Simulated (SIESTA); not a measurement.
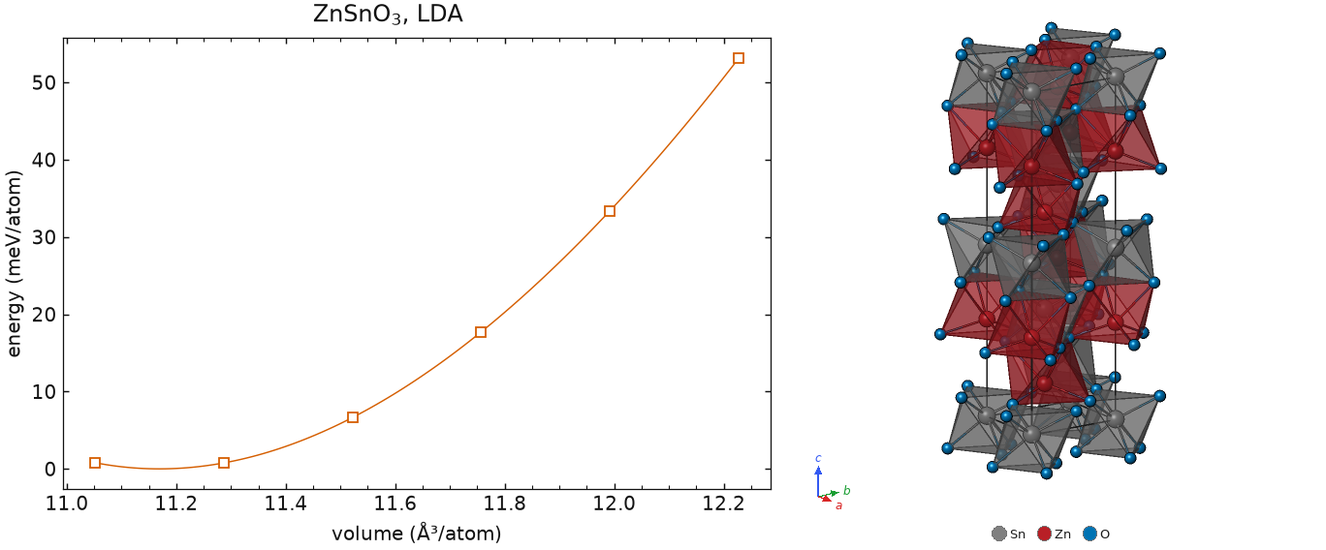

The picture above shows the energy against volume for ZnSnO₃, space group R3c (No. 161). The conventional cell is drawn beside the plot.

Starting cell:
```xyz
10
Lattice="2.6754 1.5447 4.7415 -2.6754 1.5447 4.7415 0.0000 -3.0893 4.7415" Properties=species:S:1:pos:R:3 pbc="T T T"
Sn    0.0000    0.0000    7.1385
Sn    0.0000    0.0000    0.0262
Zn    0.0000    0.0000   11.1530
Zn    0.0000    0.0000    4.0408
O     0.7643   -1.4300    5.7499
O     0.8562    1.3769    5.7499
O    -1.6205    0.0531    5.7499
O    -1.0549   -1.4916    8.1207
O    -0.7643    1.6594    8.1207
O     1.8192   -0.1678    8.1207
```

Calculation (SIESTA 5.4.2): DFT in numerical atomic orbitals with pseudopotentials, no spin polarisation; energies at scaled volumes of the given cell, shape and fractions fixed, counted from the fit's minimum, third-order Birch-Murnaghan fit. Level: LDA.

```json
{"setting": "k mesh", "value": "4×4×4"}
{"setting": "occupations", "value": "Fermi–Dirac"}
{"setting": "smearing width", "value": "0.05 eV"}
{"setting": "potentials", "value": "PseudoDojo 0.4 standard, converted to PSML, two zetas on semicore shells"}
{"setting": "program settings", "value": "basis DZP, mesh cutoff 800 Ry"}
```

From this curve and the settings, what does the calculation give for the pressure at the same points?

The pressure falls from 2.21 GPa at volume 11.05 Å³/atom to −14.70 GPa at 12.23 Å³/atom, and changes sign near 11.17 Å³/atom.

```json
{"volume (Å³/atom)": "11.05", "pressure (GPa)": "2.21"}
{"volume (Å³/atom)": "11.29", "pressure (GPa)": "-2.06"}
{"volume (Å³/atom)": "11.52", "pressure (GPa)": "-5.84"}
{"volume (Å³/atom)": "11.76", "pressure (GPa)": "-9.17"}
{"volume (Å³/atom)": "11.99", "pressure (GPa)": "-12.11"}
{"volume (Å³/atom)": "12.23", "pressure (GPa)": "-14.70"}
```

Caveats: mulliken charges of long orbitals; short basis over semicore shells; valence orbitals made in semicore potential; the atomic fractions, and in a volume scan the shape, are frozen while scaling, which makes layered, chain and framework solids too stiff.

Run time: a run of the LDA equation of state behind this (10 atoms in its input) took 60 min of wall time on one thread of Intel Xeon at 2.5 GHz (Skylake/Cascade Lake). The host was shared with other jobs, which can slow a run.
